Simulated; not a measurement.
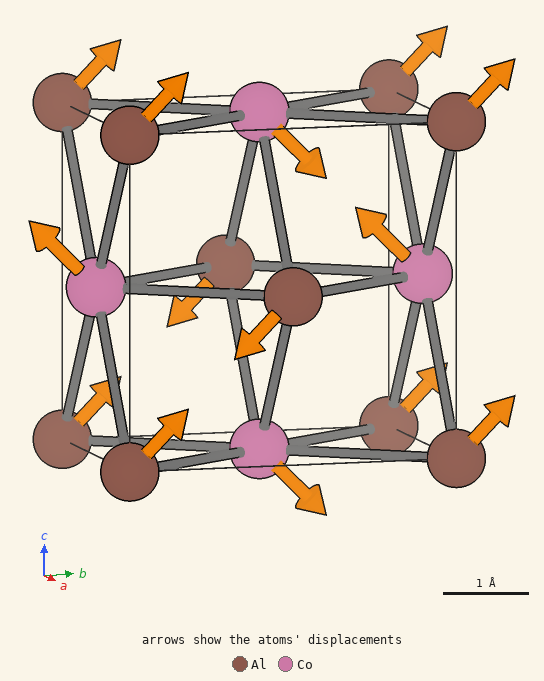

Normal modes of solid AlCo, space group Pm-3m (No. 221), at the zone centre of a doubled cell. The levels lie at 186 (×2), 232, 278, 326 (×3), 382 (×2) cm⁻¹. One mode is drawn. The orange arrows give the relative displacements of the atoms. Style: ball-and-stick. Shown: the cell of the calculation, slightly off an axis.

Theory: DFT PBE, scalar-relativistic, plane waves, PAW. Set-up: plane-wave cutoff 420 eV; k-point mesh 22 × 16 × 16; occupations gaussian; smearing width 0.15 eV; no spin polarisation.

> Which of these frequencies is the drawn mode's?

The level at 186 cm⁻¹. This is a doubly degenerate mode (one member of the set is drawn), the lowest level (the three translations aside). Atoms of one kind move against one another, with no net shift of any sublattice; the kinetic energy is shared as Co 76 %, Al 24 %. It changes sign from one half of the doubled cell to the other: it belongs to the zone boundary, q = (0, 1/2, 1/2) in the reciprocal vectors of the undoubled cell.

Limits of the set-up: an element that often carries a moment was run without spin polarisation.

Run time: the PBE phonon run behind this took 5.1 min of wall time on 2 threads of AMD EPYC 7571, with a peak memory of 1.4 GiB. Launch command: `dft run input.yaml --threads 2 --pin off --max-ram 5120MiB --backend cpu --events-out ev --progress --plain --runs-dir out`. The host was shared, and the program was a development build.
